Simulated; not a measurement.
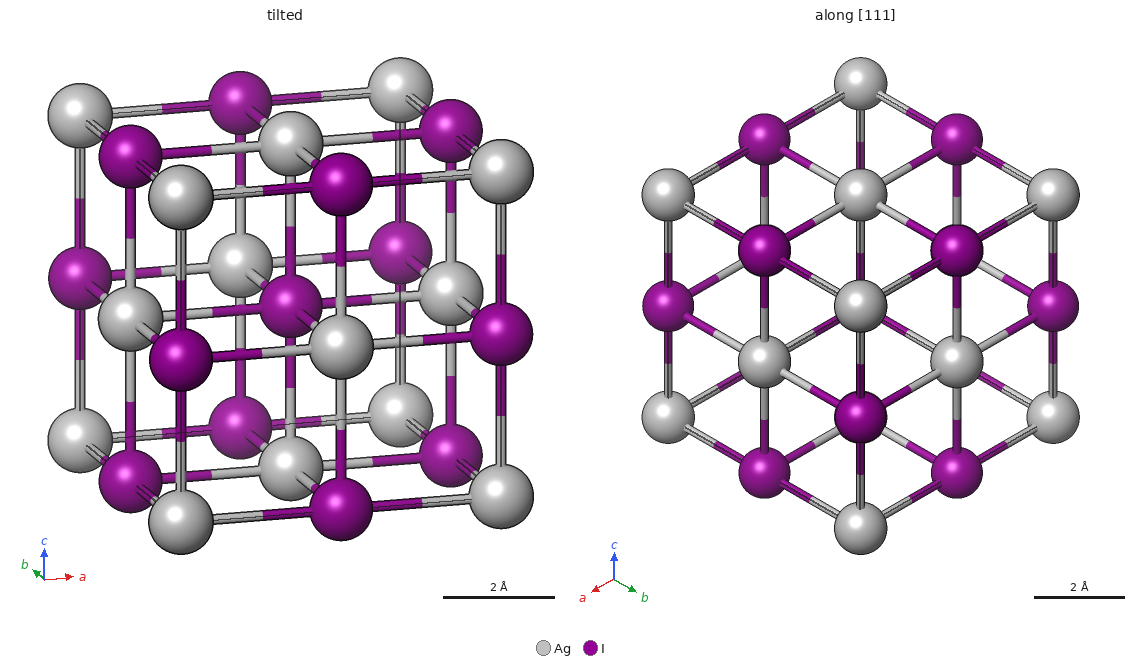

We look at a ball-and-stick model of the crystal slightly off an axis and along [111]. The outline marks the conventional unit cell.

Chemical formula AgI. The structure has Fm-3m (No. 225) symmetry and a face-centred cubic lattice. Its structure type: rock salt (NaCl type). Content of the cell: 4 Ag, 4 I (Z = 4). Each Ag has six I in an octahedral arrangement at about 3.0 Å. Each I atom has six Ag in an octahedral arrangement at about 3.0 Å around it. The bonds build a three-dimensional framework.

The structure comes from a structure as deposited in the Crystallography Open Database. Earlier steps of the study may have refined or changed the cell and positions. It was the input of a calculation with the program.

The PBE single point behind this (2 atoms in its input) took 1.2 s of wall time on 8 threads of Arm Neoverse V1, with a peak memory of 0.41 GiB. The host was shared with other jobs. The program was a development build.
